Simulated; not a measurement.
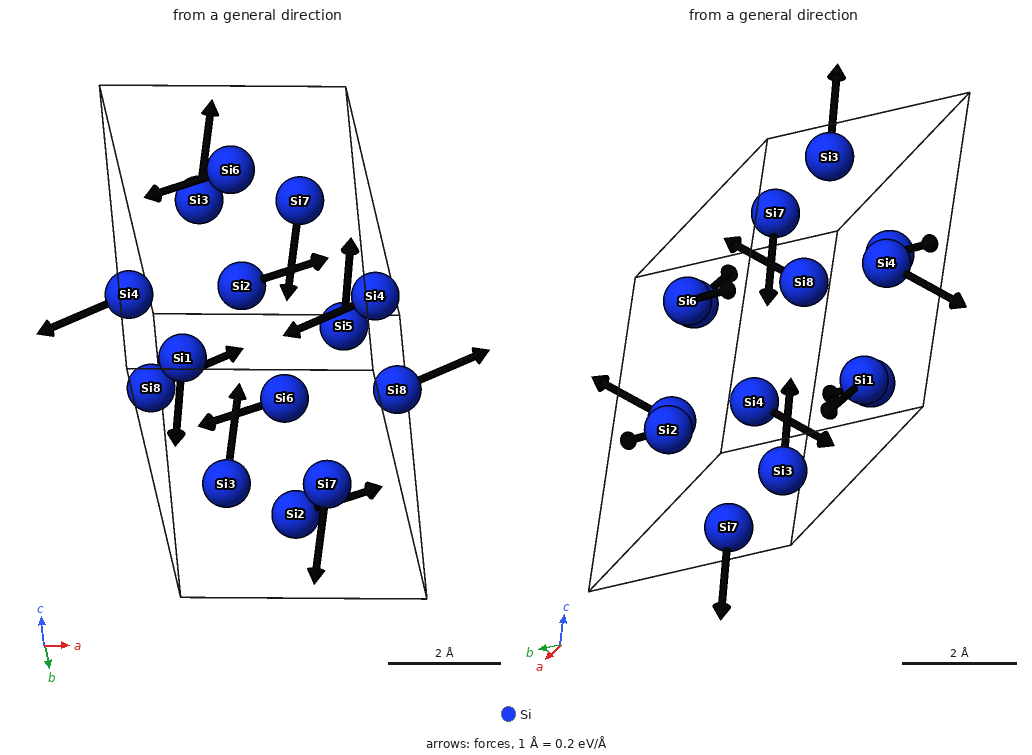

The figure gives a spheres-only picture of the atoms, viewed from two general directions. The parallelepiped is the simulation cell. The arrows are the computed forces on the atoms.

System: Si. Computational set-up: DFT LDA, scalar-relativistic, plane waves, PAW, a 420 eV plane-wave basis, an 8×8×8 sampling of the Brillouin zone, Gaussian smearing of 0.15 eV, no spin polarisation.

Has this structure been optimised to equilibrium?

Answer. No. The atoms still feel forces of up to about 0.29 eV/Å, far above a usual threshold of 0.01 to 0.03 eV/Å.

It goes back to a structure as deposited in the Crystallography Open Database. The cell was then strained or its atoms displaced on purpose. It went into a calculation with the program.

The LDA single point behind this (8 atoms in its input) took 32 s on 2 threads of AMD EPYC (Zen 3), with a peak memory of 0.55 GiB. The host was shared, so the time is rough. The program was a development build.
